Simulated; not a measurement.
Fe₂O₃

Input

```
crystal:
  lattice:
    - [2.283398865, 1.3183209494, 4.26357051]
    - [-2.283398865, 1.3183209494, 4.26357051]
    - [0.0, -2.6366418988, 4.26357051]
  atoms:
    - { symbol: Fe, position: [0.3451385466, 0.3451385466, 0.3451385466], spin: 0.95 }
    - { symbol: Fe, position: [0.1548614534, 0.1548614534, 0.1548614534], spin: 0.95 }
    - { symbol: Fe, position: [0.6548614534, 0.6548614534, 0.6548614534], spin: 0.95 }
    - { symbol: Fe, position: [0.8451385466, 0.8451385466, 0.8451385466], spin: 0.95 }
    - { symbol: O, position: [0.5665876336, 0.9334123664, 0.25] }
    - { symbol: O, position: [0.25, 0.5665876336, 0.9334123664] }
    - { symbol: O, position: [0.9334123664, 0.25, 0.5665876336] }
    - { symbol: O, position: [0.4334123664, 0.0665876336, 0.75] }
    - { symbol: O, position: [0.75, 0.4334123664, 0.0665876336] }
    - { symbol: O, position: [0.0665876336, 0.75, 0.4334123664] }
basis:
  ecutwfc: 420
kpoints:
  mp_grid: { grid: [9, 9, 9] }
hamiltonian:
  xc: pbe
scf:
  occupations: { method: gaussian, width: 0.1 }
output:
  forces: true
  stress: true
  eigenvalues: true
  populations: true
  write_density: true
  write_potential: true
  elf: true
  volumetric_format: npy
magnetization:
  spin_polarized: true
relax:
  adjacent_minimum: "off"
  f_tol: 0.01
  max_steps: 30
  cell: { stress_tol: 0.1, fix: [volume] }
```

Run with:

```sh
dft run input.yaml --threads 4 --pin off --max-ram 10240MiB --backend cpu --events-out ev --progress --plain --runs-dir out
```

Below, planes, directions and counts refer to the conventional cell (a = 4.56 Å, b = 4.56 Å, c = 12.81 Å, α = 90.00°, β = 90.00°, γ = 120.00°).

The fields are those of the run's last geometry, not of the input's.

Space group R-3c; changed on purpose from its base cell (volume × 0.88, shape and atoms relaxed); computed pressure about 44 GPa in this cell; spin-polarised.

Computed with an electronic-structure code, DFT PBE, scalar-relativistic, plane waves, PAW.

Core electrons are frozen (PAW), and the valence fields are smoothed inside the atomic spheres.

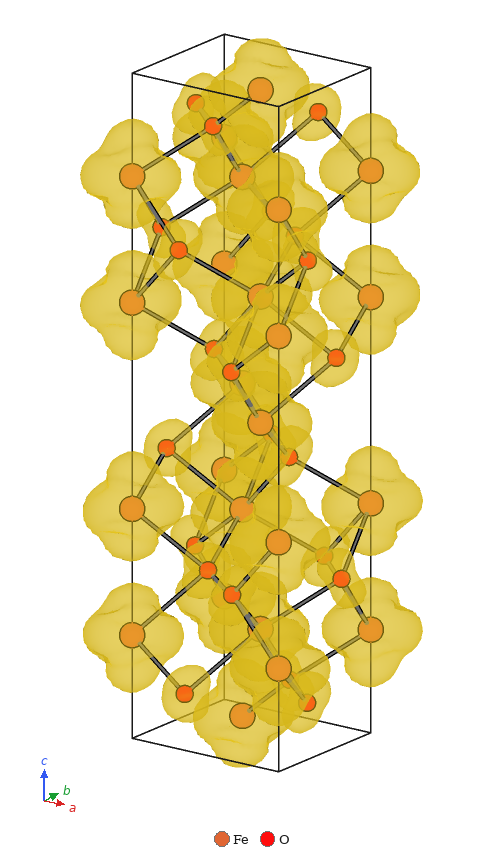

Figure 1. Isosurface of the spin density at +0.04 e/Å³ (yellow), seen slightly off an axis. Sticks mark near contacts.

> Where is the spin, and how is it ordered?

The largest spin moments sit on Fe: +0.8 μB (×12) in one cell of 30 atoms, with smaller moments on O (up to +0.05 μB): parallel main moments (a ferromagnetic arrangement) in this solution. The cell of the calculation (10 atoms) carries 4.0 μB of net spin moment.

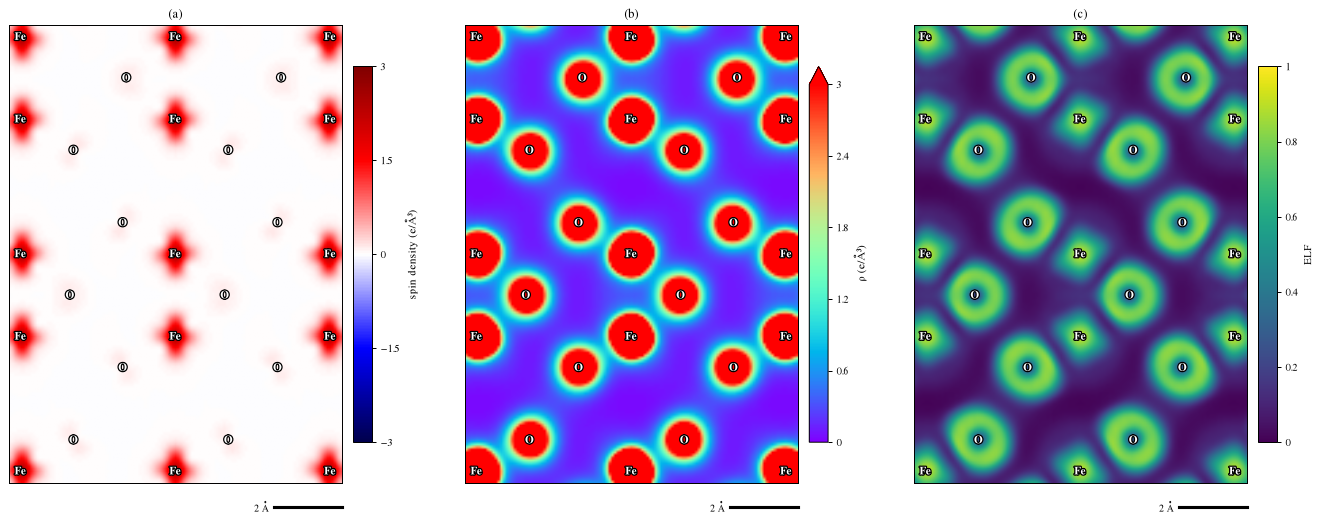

Figure 2. (a) spin density; (b) valence pseudo-density; (c) electron localisation function on the (100) plane of the conventional cell.

> Interpret the plot.

- The section cuts through Fe and O sites.
- Fe–O (1.81 Å): the density is about 0.91 e/Å³ at the midpoint; the ELF peaks at about 0.85 in the valence shell of O, 0.6 Å from its nucleus, and is about 0.20 at the midpoint; no shared electron pair shows on this line.
- Fe–O (1.89 Å): the density is about 0.74 e/Å³ at the midpoint; the ELF peaks at about 0.85 in the valence shell of O, 0.6 Å from its nucleus, and is about 0.20 at the midpoint: no localised pair shows between them.
- Between the atoms the lowest density in this plane is 0.04 e/Å³.
- The features right at Fe lie inside the PAW spheres, where the map follows smoothed inner orbitals and isn't to be read closely.

> Does the calculation give a band gap?

It has no gap at the Fermi level in this calculation; for some compounds with open d or f shells that is a failure of the functional, or of the magnetic order tried, and not a property.

The PBE fixed-volume relaxation behind this (10 atoms in its input) needed 83 s on 4 threads (processor not recorded). The program was a development build.
